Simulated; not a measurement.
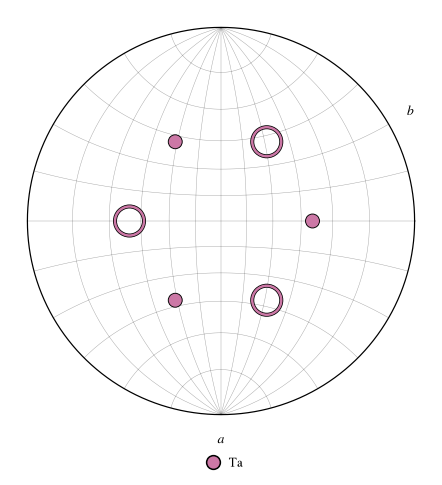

Crystal: TaN, the end point of a relaxation with DFT PBE, scalar-relativistic, plane waves, PAW; the starting structure was generated, so it need not be a known form of this composition. Directions from one nitrogen atom at (0, 0, 0) to its bonded neighbours, in stereographic projection down c (filled: above the plane of the page or in it, open: below). The drawing is computed from the coordinates (standard cell, symmetry found to 0.002 Å).

Neighbours are counted up to 2.84 Å for Ta.

```
Ta N
1.0
     2.96757    0.00000    0.00000
    -1.48379    2.56999    0.00000
     0.00000    0.00000    5.63021
Ta N
2 2
Direct
  0.66667 0.33333 0.75000
  0.33333 0.66667 0.25000
  0.00000 0.00000 0.00000
  0.00000 0.00000 0.50000
```

### How many neighbours are there, and at what angles?

6: 6 Ta at 2.22 Å. Angles between bonds: 84° (6×), 96° (6×), 180° (3×).

### What is the site's symmetry in the crystal?

Point group -3m (D3d), order 12: one threefold axis, three twofold axes, three mirror planes, an inversion centre. In P6_3/mmc (No. 194) this is Wyckoff position 2a.

Timing: the PBE cell relaxation behind this (4 atoms in its input) took 19 s of wall time on one thread of Intel Xeon 6975P-C (Granite Rapids), with a peak memory of 0.47 GiB. Command: `dft run input.yaml --threads 1 --pin off --max-ram 2560MiB --backend cpu --events-out ev --progress --plain --runs-dir out`. The host was shared, so the time is rough. The program was a development build.
